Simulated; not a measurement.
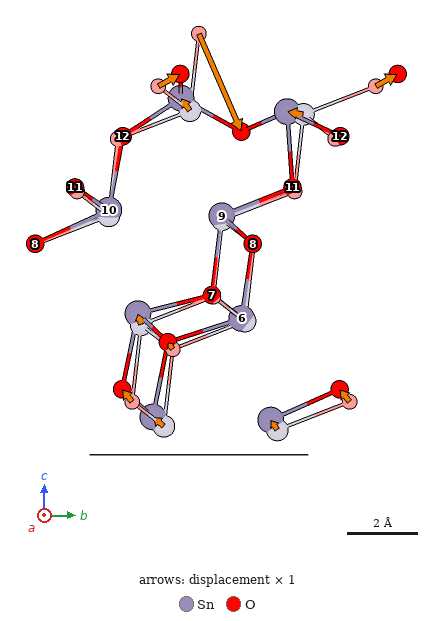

This is a relaxation of a slab of composition SnO (cut from the P4/nmm phase). The starting structure is drawn faded, the final one solid; orange arrows show the displacements, at their true length.

Style: ball-and-stick. Shown: the cell of the calculation, outlined in the plane, without the vacuum (origin shifted), along the a axis.

Case: (1 0 1) slab, atoms relaxed. The slab is the (1 0 1) face of SnO.

Computed with DFT r2SCAN, scalar-relativistic, plane waves, PAW.

Input file:
```yaml
crystal:
  lattice:
    - [3.8080256436, 0.0, 0.0]
    - [0.0, 6.2327129512, 0.0]
    - [0.0, 0.0, 26.3577059173]
  atoms:
    - { symbol: Sn, position: [0.5, 0.8543110619, 0.2845467668] }
    - { symbol: Sn, position: [0.0, 0.3323335604, 0.2885576222] }
    - { symbol: O, position: [0.5, 0.1866446223, 0.3151455971] }
    - { symbol: O, position: [0.0, 0.3732892445, 0.3723324022] }
    - { symbol: Sn, position: [0.5, 0.2276003064, 0.3989203771] }
    - { symbol: Sn, position: [0.0, 0.7056228049, 0.4029312325] }
    - { symbol: O, position: [0.5, 0.5599338668, 0.4295192074] }
    - { symbol: O, position: [0.0, 0.7465784891, 0.4867060126] }
    - { symbol: Sn, position: [0.5, 0.600889551, 0.5132939874] }
    - { symbol: Sn, position: [0.0, 0.0789120494, 0.5173048428] }
    - { symbol: O, position: [0.5, 0.9332231113, 0.5438928177] }
    - { symbol: O, position: [0.0, 0.1198677336, 0.6010796229] }
    - { symbol: Sn, position: [0.5, 0.9741787955, 0.6276675978] }
    - { symbol: Sn, position: [0.0, 0.452201294, 0.6316784531] }
    - { symbol: O, position: [0.5, 0.3065123559, 0.658266428] }
    - { symbol: O, position: [0.0, 0.4931569782, 0.7154532332] }
basis:
  ecutwfc: 500
kpoints:
  mp_grid: { grid: [9, 6, 1] }
hamiltonian:
  xc: r2scan
scf:
  occupations: { method: gaussian, width: 0.05 }
output:
  forces: true
  eigenvalues: true
  write_density: true
  write_potential: true
  elf: true
  volumetric_format: npy
relax:
  adjacent_minimum: "off"
  f_tol: 0.02
  max_steps: 60
efield:
  axis: 3
  dipole_correction: true
  ramp_width: 0.04
```

Launched with:
```bash
dft run input.yaml --threads 2 --pin off --max-ram 5120MiB --backend cpu --events-out ev --progress --plain --runs-dir out
```

> Which element moves most?

Oxygen: up to 3.06 Å, against 0.47 Å for tin.

> What did the optimiser do to the structure, and how much energy did it gain?

Over 21 accepted moves (22 points after the start) the energy falls by 4.425 eV per cell of the calculation. The largest force component goes from 3.8 to 0.016 eV/Å. 1 step only repeated the SCF at the same geometry. O16 moves most relative to the structure's centre: 3.06 Å at 23° to the normal (−c side). Largest moves by element: O 3.06 Å, Sn 0.47 Å. The cell doesn't change. Among the contacts that change: Sn13–O16 4.239 → 2.385 Å, Sn13–O15 2.223 → 3.346 Å, O12–Sn13 2.223 → 2.537 Å, Sn14–O16 2.223 → 1.976 Å. New near contacts form, among them: Sn13–O16 (4.24 → 2.38 Å). Near contacts open, among them: Sn13–O15 (2.22 → 3.35 Å). Among the angles between lasting bonds that change: O12–Sn14–O15 74.6° → 100.3°, O15–Sn14–O15 117.9° → 139.9°, Sn14–O15–Sn14 117.9° → 139.9°. The run may lie on a higher electronic state than the lowest, so the end point isn't shown to be the ground-state structure. The run took 22 min on 2 threads of AMD EPYC 9R45 96-Core Processor (Zen 5), on a shared host, peak memory 3.2 GiB.
